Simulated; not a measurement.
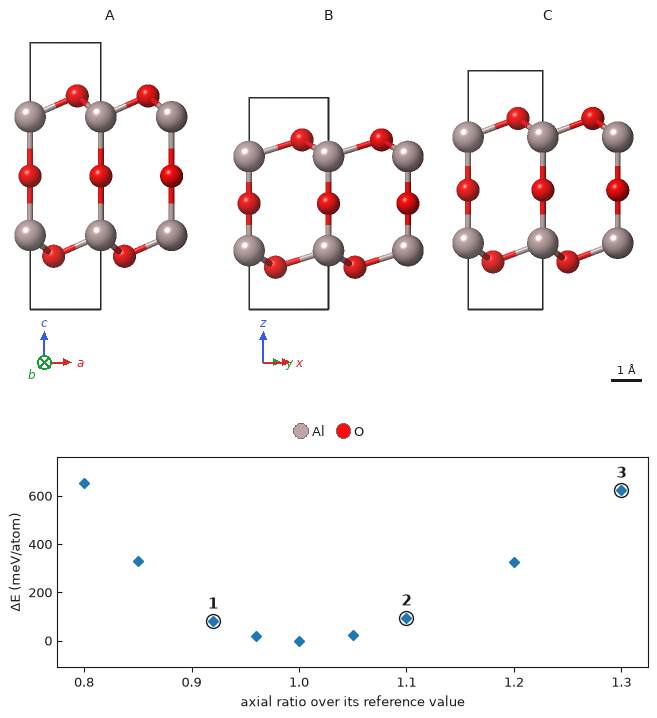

A scan of a crystal of Al$_{2}$O$_{3}$ (P-3m1): the ratio of the cell's length along z to its lengths across, counted as 1 for the reference, is changed at fixed volume (a c/a path), with the atoms kept at their fractional coordinates. x, y and z are the Cartesian axes of the input. The frames are shuffled; the numbered points of the plot belong to them. The picture is a ball-and-stick view of the cell of the calculation, repeated 2 × 3 × 1 with one cell outlined, seen along the b axis.

These are results of DFT LDA, scalar-relativistic, plane waves, PAW, not measurements. Set-up: plane-wave cutoff 420 eV; k-point mesh 12 × 12 × 4; occupations gaussian; smearing width 0.05 eV; no spin polarisation. Energies (free energies at the smearing named) are counted from the cell as listed in its source, which wasn't relaxed.

Q: Which frame belongs to which numbered point?

A: Point 1 is frame B (the relative ratio 0.92, 82 meV/atom); 2 is frame C (the relative ratio 1.10, 95 meV/atom); 3 is frame A (the relative ratio 1.30, 624 meV/atom). The lowest computed point lies at the relative ratio 1.00 (0 meV/atom). The unrelaxed reference is under a pressure of −8.3 GPa. The distortion keeps the space group P-3m1. At the relative ratio 1.30 the cell of the drawing goes a 3.017 → 2.765 Å, b 3.017 → 2.765 Å, c 7.575 → 9.022 Å. The band gap on the mesh, 2.20 eV in the reference, closes at 1.30.

Cost: 9 of the runs behind this (LDA single point; inputs of 5 atoms) took 4.4 to 9.6 s of wall time each (median 5.9 s), on one thread of Intel Xeon at 2.5 GHz (Skylake/Cascade Lake). Launch command: `dft run input.yaml --threads 1 --pin off --max-ram 2560MiB --backend cpu --events-out ev --progress --plain --runs-dir out`. The hosts were shared, so the times are rough. The program was a development build.
